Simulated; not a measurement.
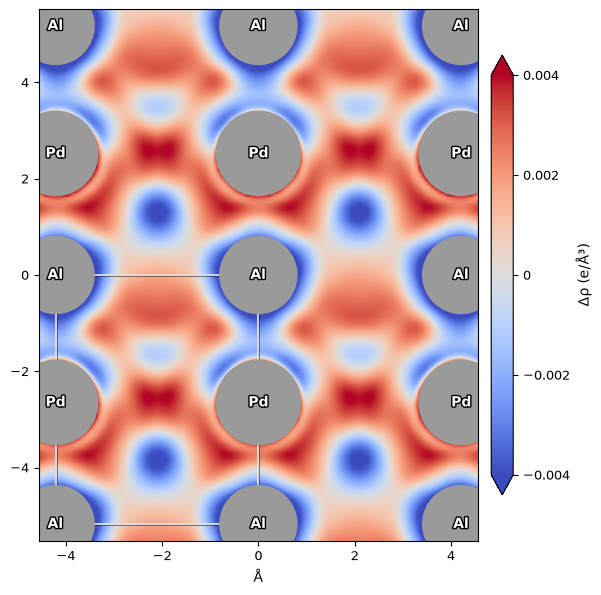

Al3Pd2: difference of two self-consistent densities at the same geometry, ρ(r2SCAN) − ρ(PBE), on the (100) plane of the conventional cell. Grey discs cover the cores, where the PAW densities can't be compared. Cores are masked to 0.8 Å (Al) and 0.9 Å (Pd).

Space group P-3m1. The cell comes from a database of computed structures, not from a measurement.

Both runs: unnamed code, scalar-relativistic, plane waves and PAW, same cutoff, k-points and PAW files (made with PBE).

```yaml
crystal:
  lattice:
    - [4.21215, 0.00000, 0.00000]
    - [-2.10608, 3.64783, 0.00000]
    - [0.00000, 0.00000, 5.17238]
  atoms:
    - { symbol: Al, position: [0.00000, 0.00000, 0.00000] }
    - { symbol: Al, position: [0.33333, 0.66667, 0.64493] }
    - { symbol: Al, position: [0.66667, 0.33333, 0.35507] }
    - { symbol: Pd, position: [0.33333, 0.66667, 0.15687] }
    - { symbol: Pd, position: [0.66667, 0.33333, 0.84313] }
```

What differs between the two levels of theory?

Against PBE, and outside the masked cores, the largest gain, 0.004 e/Å³, lies 1.6 Å from an aluminium nucleus and 1.9 Å from a palladium one, and the largest loss, 0.007 e/Å³, lies 0.9 Å from an aluminium nucleus.
- Bader charges are Al +1.60 to +1.71 and Pd −2.46 e with PBE and Al +1.73 to +1.80 and Pd −2.63 e with r2SCAN. Among metals such charges hang on how the charge between the atoms is shared out.
- At this volume the pressure is 3 GPa with PBE and 0 GPa with r2SCAN.

Run times: 73 s (r2SCAN) and 60 s (base cell), on 2 threads of Arm Neoverse N1 (shared host).
